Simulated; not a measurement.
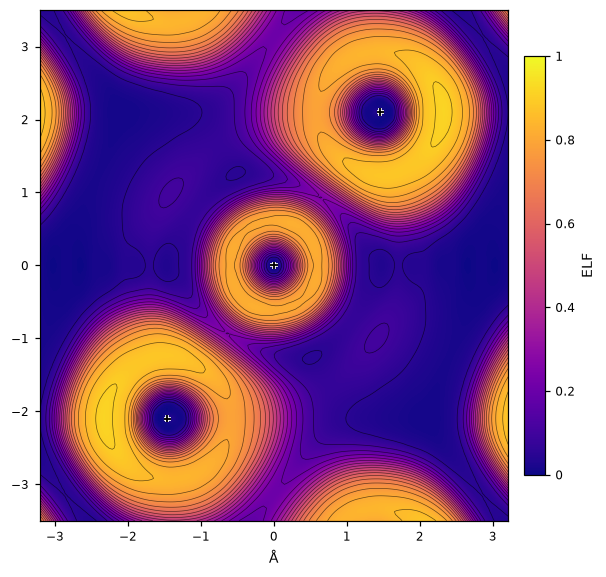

The electron localisation function on a plane through atoms (crosses mark nuclei in the plane).

Level of theory: DFT PBE+D3(BJ), scalar-relativistic, plane waves, PAW.

Candidates:
A. PbSe, a = 6.13 Å, b = 6.13 Å, c = 6.13 Å, α = 90.00°, β = 90.00°, γ = 90.00°. Space group Fm-3m.
B. ZrS₂, a = 3.64 Å, b = 3.64 Å, c = 5.72 Å, α = 90.00°, β = 90.00°, γ = 120.00°. Space group P-3m1; a cell that goes back to a database of computed crystals (as listed there, or changed since), not necessarily the ambient phase.

Which candidate gave the map?

Candidate B: ZrS₂ on the (110) plane of the conventional cell, which holds Zr and S. Zr–S (2.56 Å): the ELF peaks at about 0.85 in the valence shell of S, 0.8 Å from its nucleus, and is about 0.40 at the midpoint.

Cost: of two timed runs behind this (PBE+D3(BJ) cell relaxation), the shorter took 4.6 s of wall time and the longer 9.7 s, on one thread of Arm Neoverse V2 or Intel Xeon 6975P-C (Granite Rapids). Shared hosts; development build.
